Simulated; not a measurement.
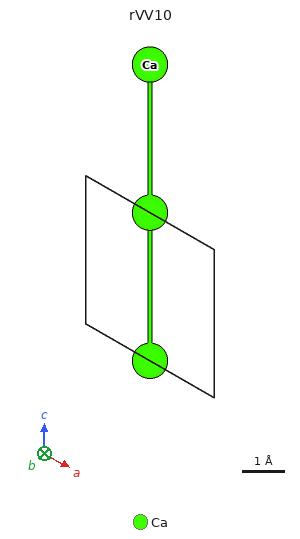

Solid Ca (set up in I4/mmm), relaxed (cell and atoms) with several dispersion corrections. The picture shows the result with rVV10. Style: ball-and-stick. Shown: the cell of the calculation, repeated 1 × 1 × 2 with one cell outlined, along the b axis.

Computed with an electronic-structure code: r2SCAN, built-in PAW. Set-up: plane-wave cutoff 500 eV; k-point mesh 9 × 9 × 9; occupations fermi-dirac; smearing width 0.05 eV; no spin polarisation; cell and atoms relaxed; force threshold 0.01 eV/Å.

```json
{"dispersion correction": "rVV10", "volume (Å³/atom)": "42.780", "a (Å)": "3.816"}
{"dispersion correction": "D3(BJ)-ATM", "volume (Å³/atom)": "?", "a (Å)": "?"}
{"dispersion correction": "none", "volume (Å³/atom)": "43.328", "a (Å)": "3.832"}
{"dispersion correction": "D3(BJ)", "volume (Å³/atom)": "42.364", "a (Å)": "3.804"}
{"dispersion correction": "D4", "volume (Å³/atom)": "42.780", "a (Å)": "3.816"}
```

Question: Estimate the missing row from the others, and compare with the calculation.

Answer: With D3(BJ)-ATM the volume falls between D3(BJ) (42.364) and rVV10 (42.780). The calculation gives 42.490 Å³/atom (a = 3.807 Å). In order of volume: D3(BJ) < D3(BJ)-ATM < rVV10 ≈ D4 < none; the spread is 2.3 %.

Whether another phase lies lower wasn't checked.

Cost: 5 timed runs behind this took 5.2 to 8.1 s of wall time each (median 6.2 s), on 2 threads of Intel Xeon Platinum 8375C (Ice Lake). Of these: r2SCAN+D4 cell relaxation, 5.2 s; r2SCAN+D3(BJ) cell relaxation, 6.2 s; r2SCAN cell relaxation, 6.5 s. The times give a sense of scale, and aren't a controlled comparison. The hosts were shared, and the program was a development build.
